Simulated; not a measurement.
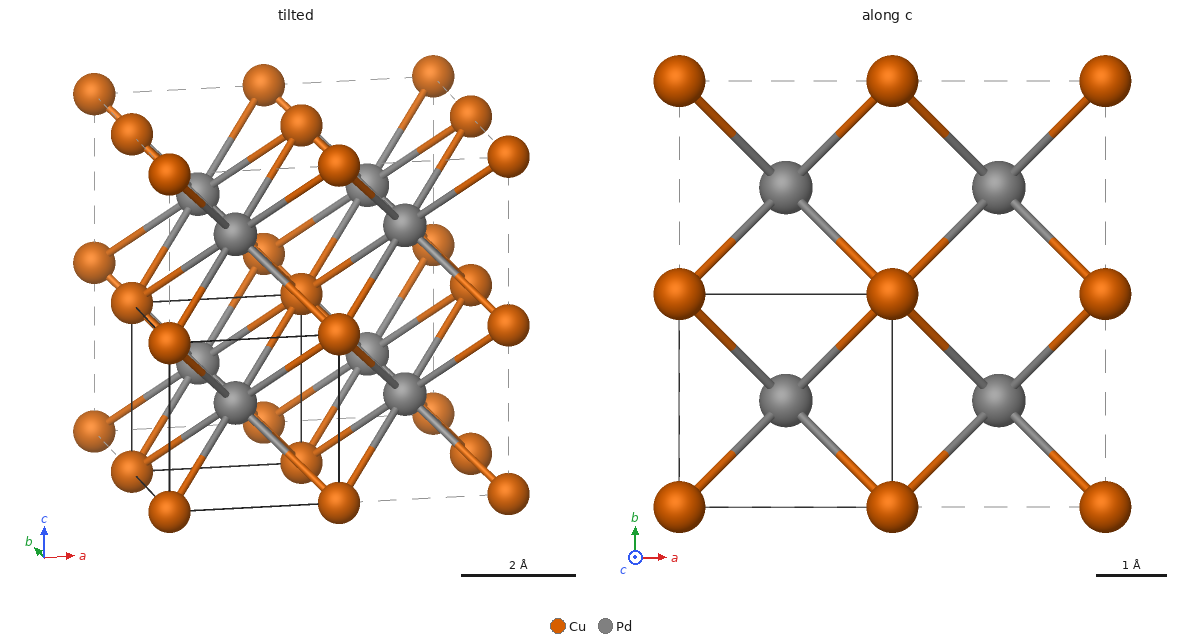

A ball-and-stick rendering, viewed slightly off an axis and along the c axis. The structure is repeated 2×2×2 times; solid lines mark one conventional unit cell.

- The structure is one of CuPd.
- It takes space group Pm-3m (No. 221) on a primitive cubic lattice.
- It belongs to the family called caesium chloride (CsCl, B2) type.
- The cell has 2 atoms, namely 1 Cu, 1 Pd.
- Each Cu has eight Pd in a cubic arrangement at about 2.6 Å. Pd bonds to eight Cu in a cubic arrangement at about 2.6 Å. Some metal-metal contacts may not be counted.
- The bonds build a three-dimensional framework.

Provenance: a structure as deposited in the Crystallography Open Database. The cell was then strained or its atoms displaced on purpose. A calculation with the program used it as input.

At this level of theory the cell isn't at rest (stretched, at -13 GPa), so its distances can differ from those at equilibrium, the more so the softer the solid.

Time and hardware: the run behind this (2 atoms in its input) needed 20 s on one thread of AMD EPYC 9R45 (Zen 5), with a peak memory of 0.68 GiB. The host was shared, so the time is rough. The program was a development build.
